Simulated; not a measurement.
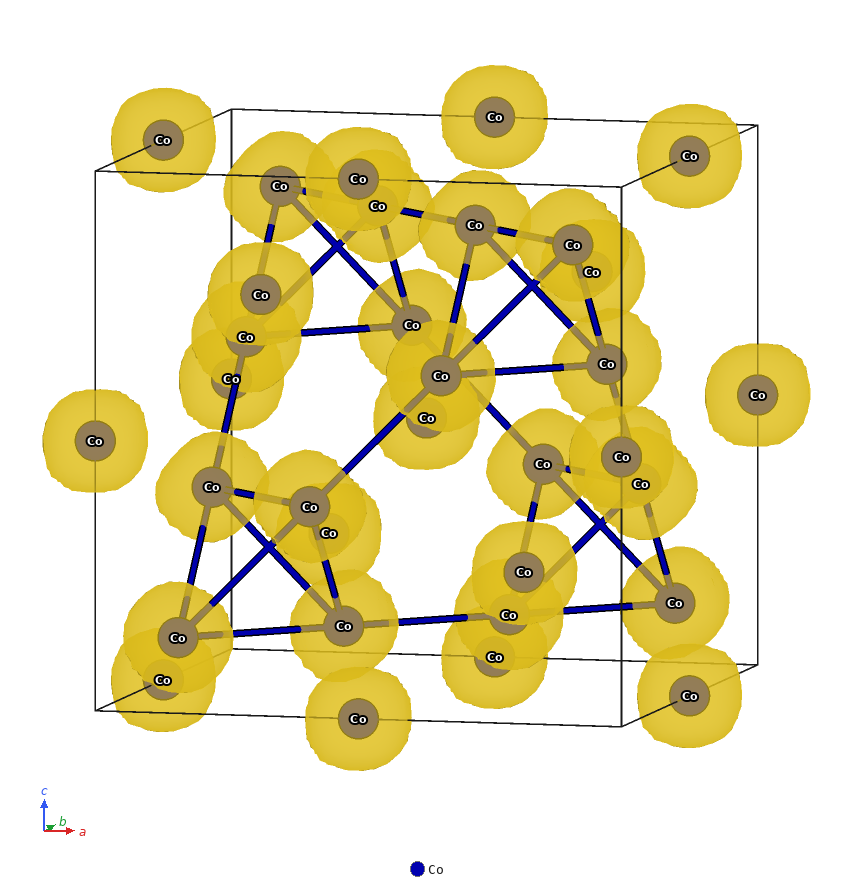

*Co. Isosurfaces of the spin density (up minus down) at +0.4 (yellow) and −0.4 e/Å³ (cyan), seen slightly off an axis. Sticks mark near contacts.*

Space group Fd-3m; a cell that goes back to a database of computed crystals (as listed there, or changed since), not necessarily the ambient phase; spin-polarised.

These are results of an electronic-structure code, DFT r2SCAN, scalar-relativistic, plane waves, PAW, not measurements.

```
Co
1.0
     6.46680    0.00000    0.00000
     0.00000    6.46680    0.00000
     0.00000    0.00000    6.46680
Co
24
Direct
  0.75000 0.25000 0.25000
  0.25000 0.75000 0.25000
  0.25000 0.25000 0.75000
  0.75000 0.75000 0.75000
  0.50000 0.00000 0.00000
  0.00000 0.50000 0.00000
  0.00000 0.00000 0.50000
  0.50000 0.50000 0.50000
  0.37500 0.37500 0.12500
  0.87500 0.87500 0.12500
  0.87500 0.37500 0.62500
  0.37500 0.87500 0.62500
  0.37500 0.12500 0.37500
  0.87500 0.62500 0.37500
  0.87500 0.12500 0.87500
  0.37500 0.62500 0.87500
  0.12500 0.37500 0.37500
  0.62500 0.87500 0.37500
  0.62500 0.37500 0.87500
  0.12500 0.87500 0.87500
  0.12500 0.12500 0.12500
  0.62500 0.62500 0.12500
  0.62500 0.12500 0.62500
  0.12500 0.62500 0.62500
```

**Which atoms carry the moments, and with what signs?**

The largest spin moments sit on Co: +2.0 μB (×24) in one cell of 24 atoms: parallel moments (a ferromagnetic arrangement) in this solution. The cell of the calculation (6 atoms) carries 11.2 μB of net spin moment. Only one sign reaches the isovalue.
